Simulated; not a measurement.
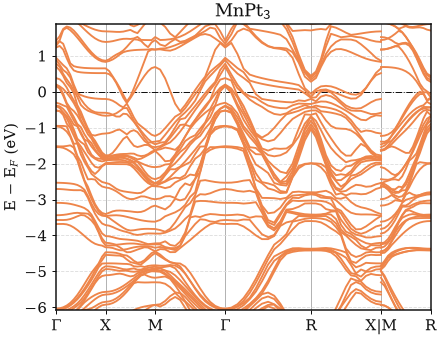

Write a caption that states what the plot shows.

Band structure of MnPt₃, space group Pm-3m, 4 atoms in the cell (cubic a = 3.900 Å). Level of theory: PBEsol, built-in PAW, non-collinear spin, ferromagnetic start, spin-orbit coupling, 7×7×7 k mesh, 420 eV cutoff, Fermi-Dirac smearing of 0.05 eV. Energies are counted from the Fermi level.

A metal: bands cross the Fermi level along this path. At Γ the nearest levels lie 0.31 eV below and 0.15 eV above the Fermi level.

The magnetic state is the one that this start led to; another may lie lower. The run is magnetic, so time reversal doesn't pair the spinor levels. The PAW data sets were made with another functional. The cell is at −5 GPa in this functional. Bands are joined in order of energy, so crossings between the computed points show as kinks or gaps.

The PBEsol band structure with spin-orbit coupling behind this (4 atoms in its input) took 78 s on 2 threads of AMD EPYC 7R13 (Zen 3), with a peak memory of 0.92 GiB. The host was shared, and the program was a development build.
